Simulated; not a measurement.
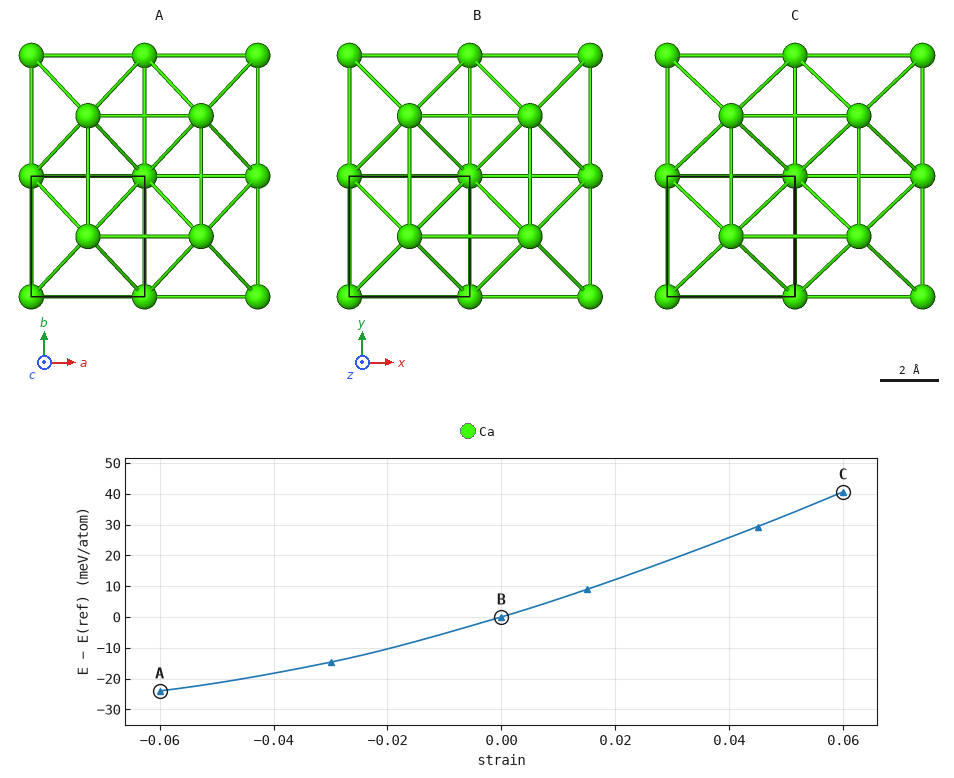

A scan of solid Ca (Immm): the cell is strained along x alone, with the atoms kept at their fractional coordinates. x, y and z are the Cartesian axes of the input. The lettered frames are marked on the plot. Style: ball-and-stick. Shown: the conventional cell (2 times the calculation's cell), repeated 2 × 2 × 1 with one cell outlined, along the c axis. Lengths and directions refer to the drawn axes.

The calculation used an electronic-structure code, DFT LDA, scalar-relativistic, plane waves, PAW. (plane-wave cutoff 420 eV; k-point mesh 16 × 16 × 16; occupations gaussian; smearing width 0.15 eV; no spin polarisation). Energies (free energies at the smearing named) are counted from the cell as listed in its source, which wasn't relaxed.

What does the scan show?

Answer. The lowest computed point lies at the strain −0.06 (−24.0 meV/atom). The energy is still falling at the end of the range, so the minimum along this coordinate lies there or beyond. The end points stand at −24.0 meV/atom (−0.06) and 40.6 meV/atom (0.06). The unrelaxed reference is under a pressure of −2.0 GPa, which tilts the curve. The distortion keeps the space group Immm. At the strain −0.06 the cell of the drawing goes a 4.193 → 3.941 Å.

Cost: 6 of the runs behind this (LDA single point) took 19 to 29 s of wall time each (median 26 s), on one thread (processor not recorded). Launch command: `dft run input.yaml --threads 1 --pin off --max-ram 1228MiB --backend cpu --events-out ev --progress --plain --runs-dir out`. The program was a development build.
